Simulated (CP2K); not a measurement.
**Energy of TlBr along an even scaling of the cell**

System: TlBr (Pm-3m, 2 atoms in the cell).
Method: Kohn-Sham DFT of a periodic cell, PBEsol, GTH-PBE with UZH-TZVP basis, no spin polarisation (CP2K 2026.2).

The 6 runs differ only in the geometry, by an even scaling of the cell at fixed fractional positions. The structure derives from an entry of the Crystallography Open Database.

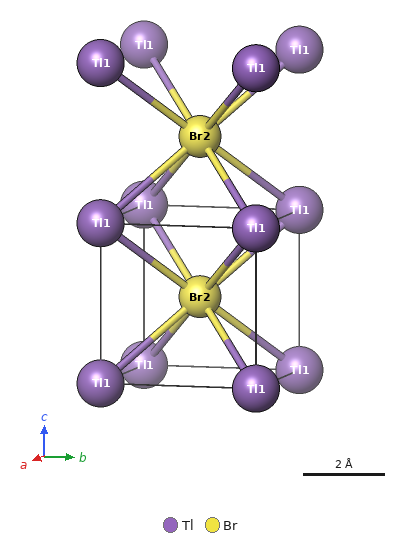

Figure 1. The structure of run 4 (ball-and-stick view of the cell of the calculation, repeated 1 × 1 × 2, seen slightly off an axis; atoms are numbered from 1 in the order of the input).

### Input of run 4
```
&GLOBAL
  PROJECT tlbr_eos
  RUN_TYPE ENERGY_FORCE
  PRINT_LEVEL LOW
&END GLOBAL
&FORCE_EVAL
  METHOD QS
  STRESS_TENSOR ANALYTICAL
  &DFT
    BASIS_SET_FILE_NAME BASIS_MOLOPT_UZH
    POTENTIAL_FILE_NAME POTENTIAL_UZH
    WFN_RESTART_FILE_NAME previous-RESTART.kp
    &MGRID
      CUTOFF 450
      REL_CUTOFF 60
      NGRIDS 4
    &END MGRID
    &QS
      METHOD GPW
      EPS_DEFAULT 1.0E-10
    &END QS
    &KPOINTS
      SCHEME MONKHORST-PACK 7 7 7
      GAMMA_CENTERED T
      SYMMETRY T
      SYMMETRY_BACKEND SPGLIB
    &END KPOINTS
    &SCF
      SCF_GUESS RESTART
      EPS_SCF 1.0E-6
      MAX_SCF 100
      ADDED_MOS 10
      CHOLESKY OFF
      EPS_EIGVAL 1.0E-7
      &DIAGONALIZATION ON
        ALGORITHM STANDARD
      &END DIAGONALIZATION
      &MIXING ON
        METHOD BROYDEN_MIXING
        ALPHA 0.4
        BETA 1.5
        NBUFFER 8
      &END MIXING
      &SMEAR ON
        METHOD FERMI_DIRAC
        ELECTRONIC_TEMPERATURE [K] 580.226
      &END SMEAR
    &END SCF
    &XC
      &XC_FUNCTIONAL
        &GGA_X_PBE_SOL
        &END GGA_X_PBE_SOL
        &GGA_C_PBE_SOL
        &END GGA_C_PBE_SOL
      &END XC_FUNCTIONAL
    &END XC
    &PRINT
      &KPOINTS ON
      &END KPOINTS
      &MULLIKEN ON
      &END MULLIKEN
      &MO ON
        ENERGIES T
        OCCUPATION_NUMBERS T
        &EACH
          QS_SCF 0
        &END EACH
        ADD_LAST NUMERIC
      &END MO
    &END PRINT
  &END DFT
  &SUBSYS
    &CELL
      ABC 4.0063583840 4.0063583840 4.0063583840
      ALPHA_BETA_GAMMA 90.0000000000 90.0000000000 90.0000000000
      PERIODIC XYZ
    &END CELL
    &COORD
      Tl  0.0000000000 0.0000000000 0.0000000000
      Br  2.0031791920 2.0031791920 2.0031791920
    &END COORD
    &KIND Tl
      BASIS_SET TZVP-MOLOPT-PBE-GTH-q13
      POTENTIAL GTH-PBE-q13
    &END KIND
    &KIND Br
      BASIS_SET TZVP-MOLOPT-PBE-GTH-q7
      POTENTIAL GTH-PBE-q7
    &END KIND
    &PRINT
      &ATOMIC_COORDINATES ON
      &END ATOMIC_COORDINATES
      &CELL ON
      &END CELL
    &END PRINT
  &END SUBSYS
  &PRINT
    &FORCES ON
    &END FORCES
    &STRESS_TENSOR ON
    &END STRESS_TENSOR
  &END PRINT
&END FORCE_EVAL
```

Command:
```bash
OMP_NUM_THREADS=1 cp2k.psmp -i tlbr_eos.inp -o tlbr_eos.out
```

Run 5 differs from it as follows:
```diff
-      ABC 4.0063583840 4.0063583840 4.0063583840
+      ABC 4.0323744272 4.0323744272 4.0323744272
-      Br  2.0031791920 2.0031791920 2.0031791920
+      Br  2.0161872136 2.0161872136 2.0161872136
```

### Results, with one run withheld

```csv
run,volume per atom (Å³),"free energy per atom, from the lowest run given (meV)",pressure (GPa),gap on the mesh (eV)
1,29.631,1.46,0.68,2.02
2,30.262,0.00,0.08,2.05
3,30.892,0.75,−0.45,2.08
4,32.153,7.86,−1.32,2.14
5,32.783,?,?,?
6,33.414,20.99,−1.99,2.19
```

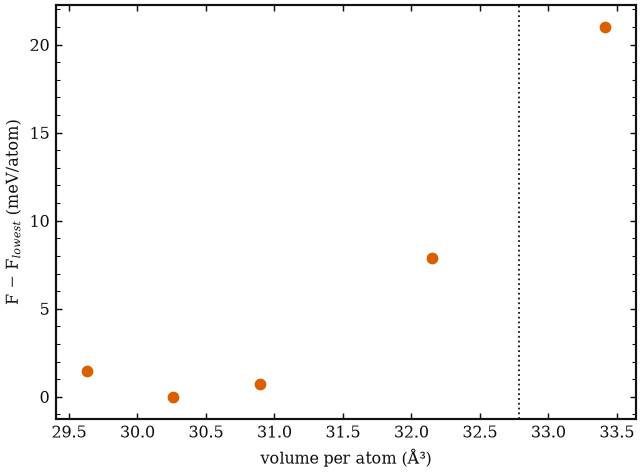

Figure 2. Free energy per atom of the runs given; the dotted line marks run 5.

Estimate the energy of run 5 from the others.

A cubic polynomial in V^(−2/3) (the Birch–Murnaghan form), fitted to the 5 runs given, misses them by under 0.01 meV per atom. With x = V^(−2/3) − 0.10085 Å⁻², it reads F = 1.9455 − 2030.7 x + 5.1755e+05 x² + 3.2115e+06 x³ (meV per atom). At run 5 it gives 13.76 meV per atom, and the run itself gives 13.77. The slope of the fit gives a pressure −dF/dV of −1.68 GPa there, and the run prints −1.68 GPa. The fit has its minimum at 30.350 Å³ per atom, where V d²F/dV² gives 26.6 GPa: the bulk modulus at this level, since symmetry fixes the shape and the positions. The gap on the mesh goes, without turning, from 2.02 eV in run 1 to 2.19 eV in run 6; run 5 has 2.16 eV. These are gaps of this functional on this mesh, which can miss the band edges; they aren't the measured gap.

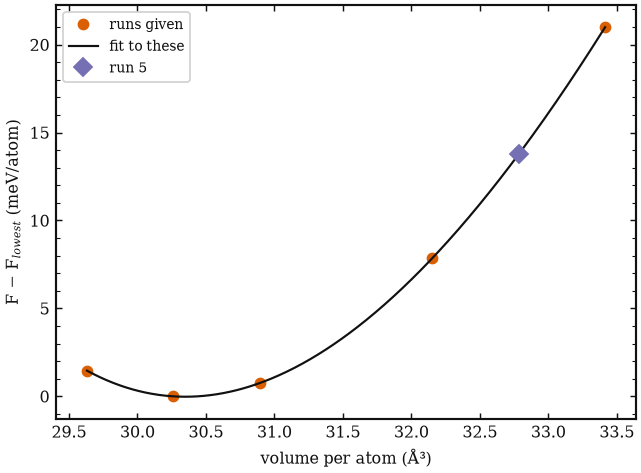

Figure 3. The fit and the withheld run.

### Some lines of the output (run 5)
```
[...]
 CELL| Volume [angstrom^3]:                                            65.566584
 CELL_REF| Volume [angstrom^3]:                                        65.566584
                        Smear method:                                FERMI_DIRAC
  Step     Update method      Time    Convergence         Total energy    Change
  Fermi energy:                                                 0.13004917564770
  Total energy:                                               -63.27039581571758
  Total energy (extrapolated to T->0):                        -63.27039581571664
 MO| E(Fermi):            0.130049 a.u.          3.538818 eV
 MO| Band gap:            0.151750 a.u.          4.129316 eV
 MO| Band gap:            0.160043 a.u.          4.354985 eV
 MO| Band gap:            0.177109 a.u.          4.819370 eV
 MO| Band gap:            0.168290 a.u.          4.579390 eV
 MO| Band gap:            0.167785 a.u.          4.565651 eV
```

Notes: Spin–orbit coupling is left out, which matters for Tl.

Timing: 6 timed runs behind this (PBEsol single point; inputs of 2 atoms) needed 18 to 30 s of wall time each (median 20 s), on one thread of Arm Neoverse V2. The hosts were shared, so the times are rough.
